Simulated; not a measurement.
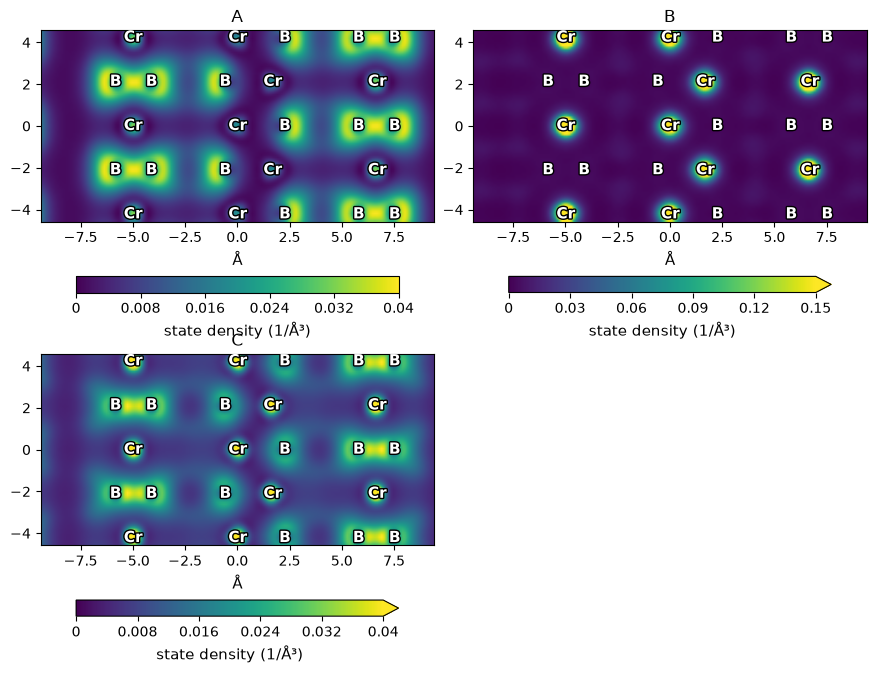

Cr2B3: densities of the states in three energy windows, on the (101) plane of the conventional cell.

Space group Cmcm; the calculation finds a residual pressure of about −7 GPa at this fixed cell; spin-polarised. Net moment 1.8 μB in the 10-atom cell of the calculation; not all magnetic orders were tried.

Method: DFT PBE, scalar-relativistic, plane waves, PAW.

The plotted fields are those of the smooth pseudo-waves, so they aren't physical inside the PAW spheres.

```
Cr B
1.0
     3.02640    0.00000    0.00000
     0.00000   18.11500    0.00000
     0.00000    0.00000    2.95420
Cr B
8 12
Direct
  0.00000 0.70370 0.75000
  0.50000 0.20370 0.75000
  0.50000 0.79630 0.25000
  0.00000 0.29630 0.25000
  0.50000 0.92766 0.75000
  0.00000 0.42766 0.75000
  0.00000 0.57234 0.25000
  0.50000 0.07234 0.25000
  0.50000 0.52360 0.75000
  0.00000 0.02360 0.75000
  0.00000 0.97640 0.25000
  0.50000 0.47640 0.25000
  0.00000 0.82870 0.75000
  0.50000 0.32870 0.75000
  0.50000 0.67130 0.25000
  0.00000 0.17130 0.25000
  0.50000 0.61860 0.75000
  0.00000 0.11860 0.75000
  0.00000 0.88140 0.25000
  0.50000 0.38140 0.25000
```

### Match the panels to the energy ranges (zero at the Fermi level): −14.4 to −9.6 eV, −9.6 to −4.8 eV and −1.2 to 0.0 eV.

Panel A: −14.4 to −9.6 eV, the lower third of the occupied valence band, mainly B 2s (45 %), B 2p (30 %) and Cr 3d (10 %).
Panel B: −1.2 to 0.0 eV, the filled states just under the Fermi level, mainly Cr 3d (90 %) and B 2p (10 %).
Panel C: −9.6 to −4.8 eV, the middle third of the occupied valence band, mainly B 2p (60 %), Cr 3d (25 %) and B 2s (10 %).
The characters are Löwdin shares on a minimal set of atomic orbitals. At the bottom of an sp band the diffuse p orbitals of such a set take a share of s-like charge between the atoms, so the p share there is overstated.

Of two timed runs behind this (inputs of 10 atoms), the shorter took 3 min of wall time and the longer 12 min, on 2 threads of Arm Neoverse N1. Launch command: `dft run input.yaml --threads 2 --pin off --max-ram 4096MiB --backend cpu --events-out ev --progress --plain --runs-dir out`. The hosts were shared with other jobs. The program was a development build.
